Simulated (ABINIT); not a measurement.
## TiRh: geometry relaxation (part 4 of 4)

The same run, continued: TiRh (2 atoms in the cell); Kohn-Sham DFT of a periodic cell, LDA, JTH PAW LDA v2.0, no spin polarisation (ABINIT 10.8.3); cutoff 435.38 eV, 7×7×6 k-mesh, fermi-dirac of 0.05 eV. The structure derives from an entry of the Crystallography Open Database.

Geometry of the input (Å; fractional positions):
```
2.9880  0.0000  0.0000
0.0000  2.9880  0.0000
0.0000  0.0000  3.3500
Rh 0.0000  0.0000  0.0000
Ti 0.5000  0.5000  0.5000
```

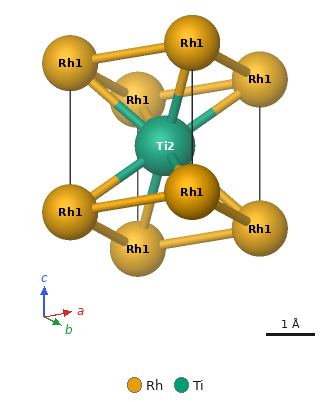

Figure 1. The geometry at step 4 of the log (ball-and-stick view of the cell of the calculation, seen at an oblique angle; atoms are numbered from 1 in the order of the input).

Trajectory as extended XYZ (Å, eV, eV/Å), 9 frames, from step=0 to step=8:
```
2
Lattice="2.9880 0.0000 0.0000 0.0000 2.9880 0.0000 0.0000 0.0000 3.3500" Properties=species:S:1:pos:R:3:forces:R:3 step=0 energy=-4638.26547
Rh    0.0000    0.0000    0.0000    0.0000   0.0000   0.0000
Ti    1.4940    1.4940    1.6750    0.0000   0.0000   0.0000
2
Lattice="2.9524 0.0000 0.0000 0.0000 2.9524 0.0000 0.0000 0.0000 3.3089" Properties=species:S:1:pos:R:3:forces:R:3 step=1 energy=-4638.32244
Rh    0.0000    0.0000    0.0000    0.0000   0.0000   0.0000
Ti    1.4762    1.4762    1.6544    0.0000   0.0000   0.0000
2
Lattice="2.9275 0.0000 0.0000 0.0000 2.9275 0.0000 0.0000 0.0000 3.2799" Properties=species:S:1:pos:R:3:forces:R:3 step=2 energy=-4638.33323
Rh    0.0000    0.0000    0.0000    0.0000   0.0000   0.0000
Ti    1.4637    1.4637    1.6400    0.0000   0.0000   0.0000
2
Lattice="2.9296 0.0000 0.0000 0.0000 2.9296 0.0000 0.0000 0.0000 3.2822" Properties=species:S:1:pos:R:3:forces:R:3 step=3 energy=-4638.33331
Rh    0.0000    0.0000    0.0000    0.0000   0.0000   0.0000
Ti    1.4648    1.4648    1.6411    0.0000   0.0000   0.0000
2
Lattice="2.9296 0.0000 0.0000 0.0000 2.9296 0.0000 0.0000 0.0000 3.2820" Properties=species:S:1:pos:R:3:forces:R:3 step=4 energy=-4638.33331
Rh    0.0000    0.0000    0.0000    0.0000   0.0000   0.0000
Ti    1.4648    1.4648    1.6410    0.0000   0.0000   0.0000
2
Lattice="2.9297 0.0000 0.0000 0.0000 2.9297 0.0000 0.0000 0.0000 3.2816" Properties=species:S:1:pos:R:3:forces:R:3 step=5 energy=-4638.33332
Rh    0.0000    0.0000    0.0000    0.0000   0.0000   0.0000
Ti    1.4648    1.4648    1.6408    0.0000   0.0000   0.0000
2
Lattice="2.9299 0.0000 0.0000 0.0000 2.9299 0.0000 0.0000 0.0000 3.2811" Properties=species:S:1:pos:R:3:forces:R:3 step=6 energy=-4638.33332
Rh    0.0000    0.0000    0.0000    0.0000   0.0000   0.0000
Ti    1.4650    1.4650    1.6405    0.0000   0.0000   0.0000
2
Lattice="2.9301 0.0000 0.0000 0.0000 2.9301 0.0000 0.0000 0.0000 3.2808" Properties=species:S:1:pos:R:3:forces:R:3 step=7 energy=-4638.33332
Rh    0.0000    0.0000    0.0000    0.0000   0.0000   0.0000
Ti    1.4650    1.4650    1.6404    0.0000   0.0000   0.0000
2
Lattice="2.9301 0.0000 0.0000 0.0000 2.9301 0.0000 0.0000 0.0000 3.2808" Properties=species:S:1:pos:R:3:forces:R:3 step=8 energy=-4638.33332
Rh    0.0000    0.0000    0.0000    0.0000   0.0000   0.0000
Ti    1.4651    1.4651    1.6404    0.0000   0.0000   0.0000
```

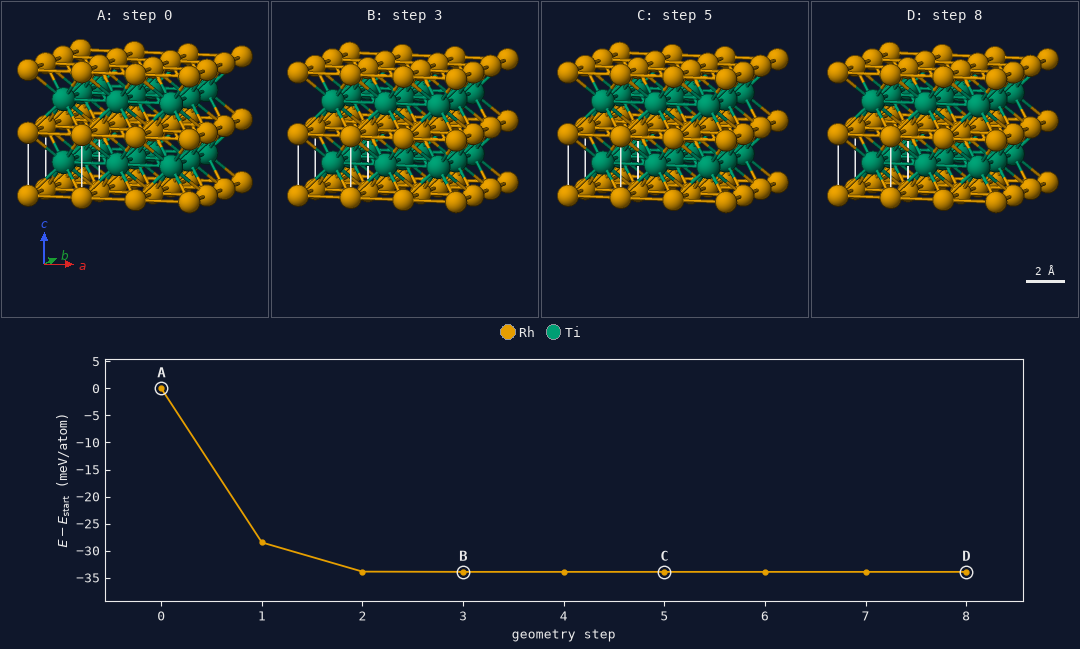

Figure 2. Frames of the relaxation (ball-and-stick view of the cell of the calculation, repeated 3 × 3 × 2, seen slightly off an axis) above the curves, on which the letters mark them (steps are counted from 0).

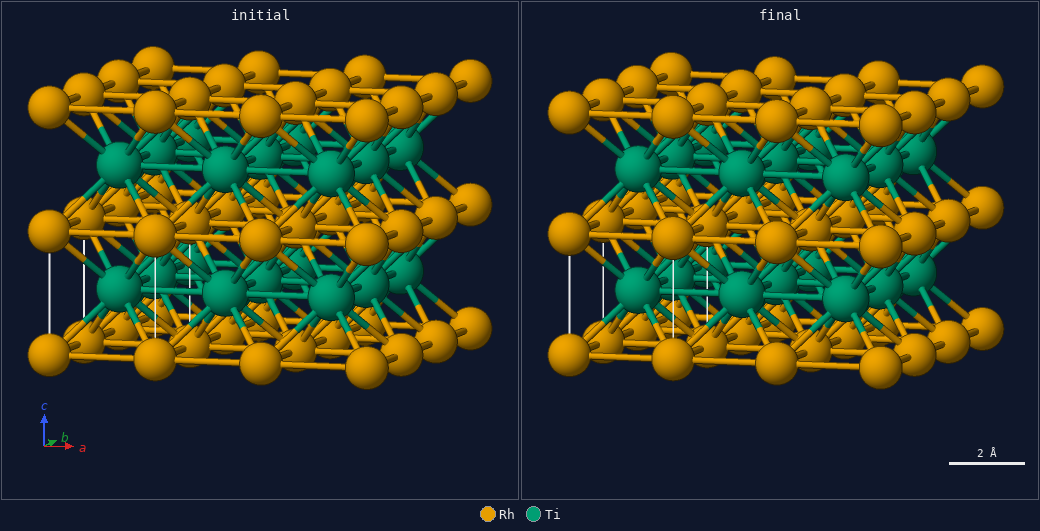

Figure 3. Before (left) and after (right) the relaxation, at one scale (ball-and-stick view of the cell of the calculation, repeated 3 × 3 × 2, seen slightly off an axis). After 8 geometry steps the energy has fallen by 33.9 meV per atom. All forces vanish by symmetry, so only the cell relaxes. The atoms keep their places relative to the cell (all moves are under 0.005 Å). The volume changes by −5.8 %, with a = b 2.988 → 2.930 Å (−1.9 %), c 3.350 → 3.281 Å (−2.1 %). Among the contacts that change: Rh1–Rh1 2.988 → 2.930 Å, Ti2–Ti2 2.988 → 2.930 Å, Rh1–Ti2 2.696 → 2.643 Å. The space group stays P4/mmm (No. 123). (Atoms are counted from 1 in the order of the input.)

Summary:

```json
{"quantity": "outcome", "value": "converged"}
{"quantity": "space group (tolerance 0.01 Å)", "value": "P4/mmm (123)"}
{"quantity": "electrons treated", "value": "29"}
{"quantity": "free energy", "value": "−4638.3333 eV"}
{"quantity": "Fermi energy", "value": "13.291 eV"}
{"quantity": "gap on the k-point mesh", "value": "none (metallic)"}
{"quantity": "pressure", "value": "0.00 GPa"}
{"quantity": "final volume", "value": "28.17 Å³"}
{"quantity": "largest force (length of the vector) at the end", "value": "under 0.001 eV/Å"}
{"quantity": "final cell", "value": "a = 2.930 Å, b = 2.930 Å, c = 3.281 Å, α = 90.00°, β = 90.00°, γ = 90.00°"}
{"quantity": "wall time", "value": "2.2 min"}
{"quantity": "peak memory", "value": "0.09 GiB"}
```

Hardware: one thread of Arm Neoverse V2. The host was shared with other jobs.
